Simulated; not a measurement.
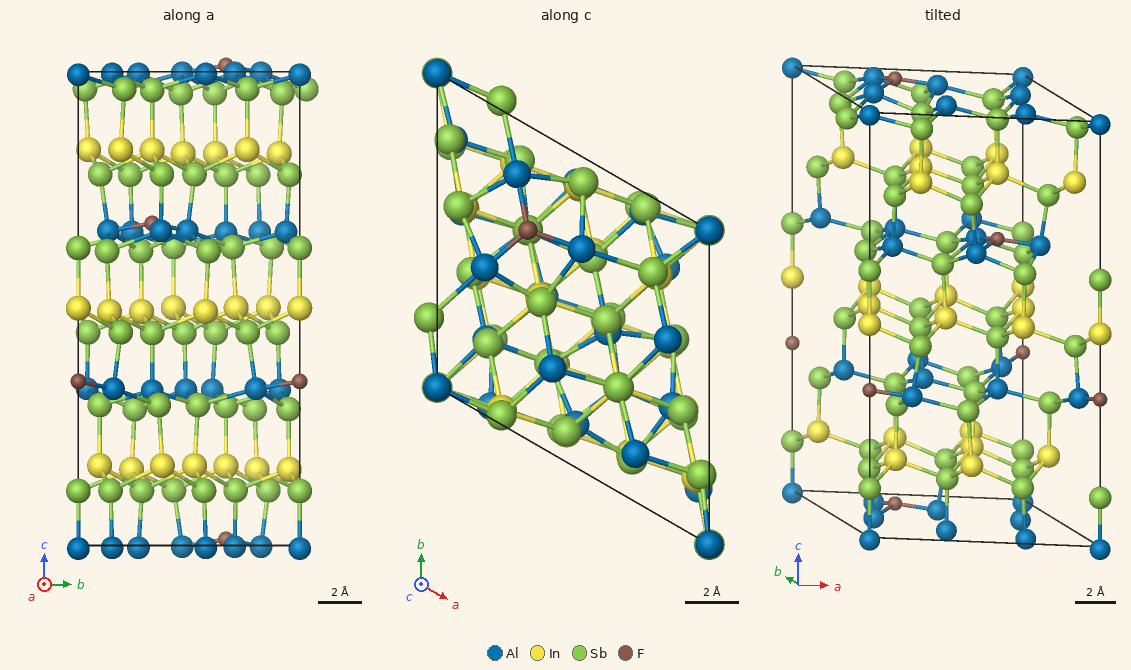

The crystal in a ball-and-stick representation, seen along the a axis, along the c axis and slightly off an axis. Thin lines show the conventional unit cell, with boundary atoms drawn in all their periodic places.

- Formula: Al7In7Sb14F.
- It belongs to space group R3 (No. 146) and has a rhombohedral (trigonal R) lattice.
- It has 87 atoms to the cell (21 Al, 21 In, 42 Sb, 3 F).
- Each In atom has four Sb in a distorted tetrahedral arrangement at about 2.8 Å around it. F is linked to three Al in a trigonal planar arrangement at about 2.2 Å. Al takes three kinds of site: 9b with four Sb in a tetrahedral arrangement at about 2.7 Å; 9b with four Sb and one F in a distorted trigonal bipyramidal arrangement (about 2.7 to 3.0 Å to Sb, 2.2 Å to F); 3a with four Sb in a distorted tetrahedral arrangement at about 2.7 to 2.8 Å.
- Counting atoms within bonding range gives coordination numbers of Sb 4.
- The bonds build a three-dimensional framework.

Provenance: a structure listed in the Materials Project, repeated into a supercell with a point defect put in. The atoms were relaxed in a fixed cell with DFT PBE, scalar-relativistic, plane waves, PAW.

The PBE relaxation behind this (29 atoms in its input) took 13 min of wall time on 4 threads of Arm Neoverse V2, with a peak memory of 3.5 GiB. Launch command: `dft run input.yaml --threads 4 --pin off --max-ram 10240MiB --backend cpu --events-out ev --progress --plain --runs-dir out`. The host was shared, so the time is rough. The program was a development build.
